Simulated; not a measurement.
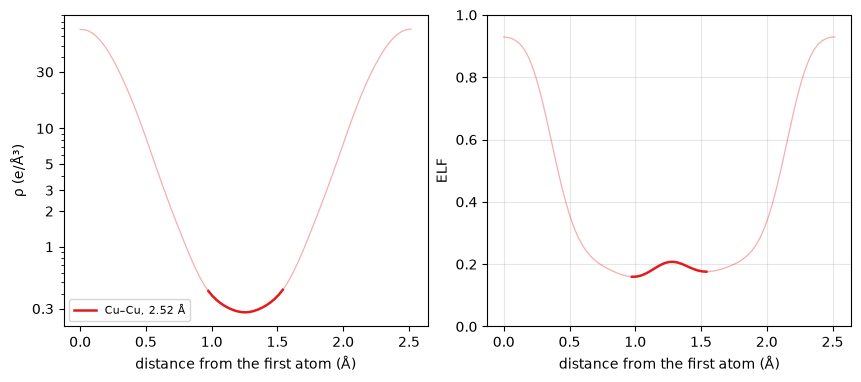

Figure. Cu (slab). Valence pseudo-density and electron localisation function along straight lines between neighbouring atoms. Thin, pale parts lie inside the atomic spheres.

Computed without spin polarisation.

Method: DFT r2SCAN, scalar-relativistic, plane waves, PAW.

Core electrons are frozen (PAW), and the valence fields are smoothed inside the atomic spheres.

### What can be read from the curves?

Cu–Cu (2.52 Å): the density is about 0.28 e/Å³ at the midpoint; the ELF is about 0.20 at the midpoint (no localised pair shows between them).

A run of the r2SCAN relaxation behind this (5 atoms in its input) took 20 s on 2 threads of AMD EPYC 9R45 (Zen 5), with a peak memory of 0.81 GiB. The host was shared, so the time is rough. The program was a development build.
